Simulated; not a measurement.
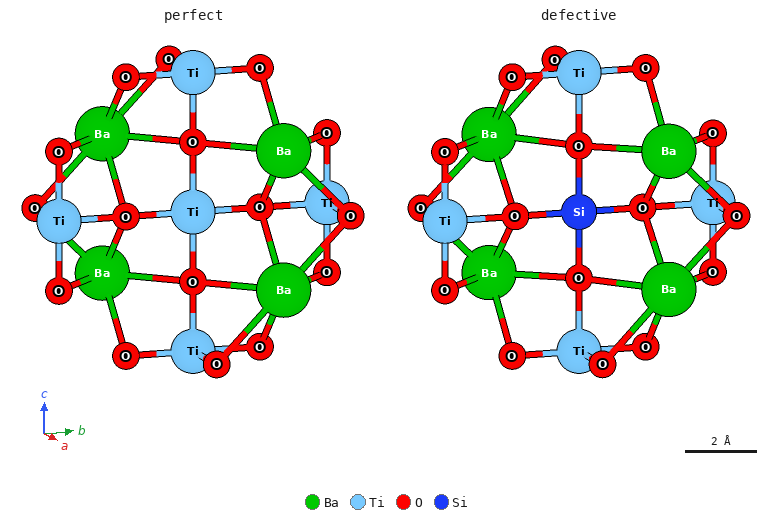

Left: perfect BaTiO3. Right: the same region with one point defect, after relaxing the atoms in a supercell of 40 sites. Style: ball-and-stick. Shown: the atoms within 5.4 Å of one point, in a slice 3.4 Å thick across the line of sight, slightly off an axis.

Level of theory: DFT, PBE, plane-wave PAW, default files, scalar-relativistic. Set-up: plane-wave cutoff 420 eV; k-point mesh 3 × 3 × 3; occupations fermi dirac; smearing width 0.01 eV; no spin polarisation. The axes drawn are those of the host's conventional cell.

> What kind of defect was made?

A titanium atom is replaced by silicon.

The charge state of the cell is 0.

> How does the lattice respond?

In the host the Ti atom has 6 O at 2.00 Å; the Si atom ends with 6 O at 1.90 Å. Of the host's atoms, an oxygen atom moves furthest from its site, by 0.10 Å. Relaxing the atoms from the host's sites lowers the energy by 0.56 eV.

Limits of the set-up: the periodic images lie only 8.0 Å apart, so the values are limited by the cell's size.

Cost: the run behind this (40 atoms in its input) took 3.2 min of wall time on one thread of Arm Neoverse V1, with a peak memory of 1.1 GiB. Command: `dft run input.yaml --threads 1 --pin off --max-ram 3072MiB --backend cpu --events-out ev --progress --plain --runs-dir out`. The machine was shared with other jobs. The program was a development build.
